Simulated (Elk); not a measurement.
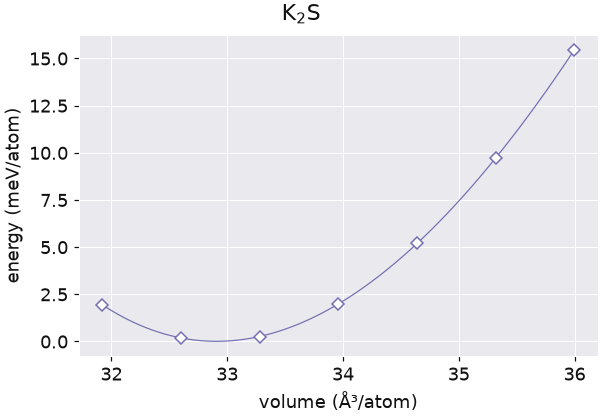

Plotted: energy against volume for K₂S, space group Fm-3m (No. 225).

Starting cell:
```
K S
1.0
     0.00000    3.70694    3.70694
     3.70694    0.00000    3.70694
     3.70694    3.70694    0.00000
K S
2 1
Direct
  0.25000 0.25000 0.25000
  0.75000 0.75000 0.75000
  0.00000 0.00000 0.00000
```

Calculation (Elk 11.2.3 (patched build)): all-electron LAPW DFT, no spin polarisation; energies at scaled volumes of the given cell, shape and fractions fixed, counted from the fit's minimum, third-order Birch-Murnaghan fit. Level: PBEsol.

```
         setting             value
          k mesh             6×6×6
     occupations       Fermi–Dirac
  smearing width           0.05 eV
      potentials  APW+lo converged
program settings         rgkmax 10
```

How stiff is the solid, and where is its volume at rest?

A third-order Birch–Murnaghan fit gives V0 = 32.91 Å³/atom, B0 = 19.9 GPa and B′ = 4.2.

The computed values:

| volume (Å³/atom) | energy (meV/atom) |
| --- | --- |
| 31.92 | 1.93 |
| 32.60 | 0.18 |
| 33.28 | 0.26 |
| 33.96 | 1.98 |
| 34.64 | 5.19 |
| 35.32 | 9.71 |
| 36.00 | 15.46 |

Cost: the PBEsol equation of state behind this (3 atoms in its input) took 4.4 min on 8 threads of Arm Neoverse V1. Command: `OMP_NUM_THREADS=8 elk`. The host was shared with other jobs.
